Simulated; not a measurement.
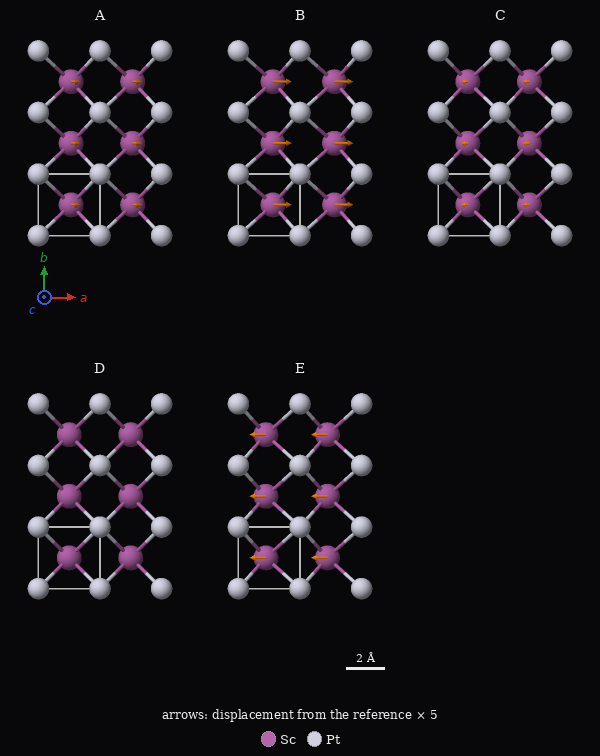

Energy scan for solid ScPt (Pm-3m), in which the whole Sc sublattice is shifted rigidly, towards the nearest copy of atom 1 (Sc) at 3.270 Å, all else fixed. A ball-and-stick model of the cell of the calculation, repeated 2 × 3 × 3 with one cell outlined, seen along the c axis. Orange arrows: displacements from the reference.

The calculation used DFT PBEsol, scalar-relativistic, plane waves, PAW. (plane-wave cutoff 420 eV; k-point mesh 14 × 14 × 14; occupations gaussian; smearing width 0.15 eV; no spin polarisation). Energies (free energies at the smearing named) are counted from the cell as listed in its source, which wasn't relaxed.

### Rank the frames from lowest to highest energy.

Lowest first: D (the displacement 0.00 Å, 0.0 meV/cell), C (the displacement 0.075 Å, 10.0 meV/cell), A (the displacement −0.10 Å, 17.7 meV/cell), E (the displacement 0.175 Å, 54.8 meV/cell), B (the displacement −0.20 Å, 72.0 meV/cell). Over the whole scan: of the computed points the lowest is at the displacement 0.00 Å, 0.0 meV/cell. The curvature at zero is about 3.5 eV/Å² per cell. The well is symmetric. At the highest point the shortest interatomic distance is 2.72 Å, against 2.83 Å in the reference. The distortion takes the space group from Pm-3m to P4mm.

Run times: 9 of the runs behind this (PBEsol single point; inputs of 2 atoms) needed 4.8 to 24 s of wall time each (median 16 s), on one thread of Arm Neoverse V1. Launch command: `dft run input.yaml --threads 1 --pin off --max-ram 2560MiB --backend cpu --events-out ev --progress --plain --runs-dir out`. The hosts were shared with other jobs. The program was a development build.
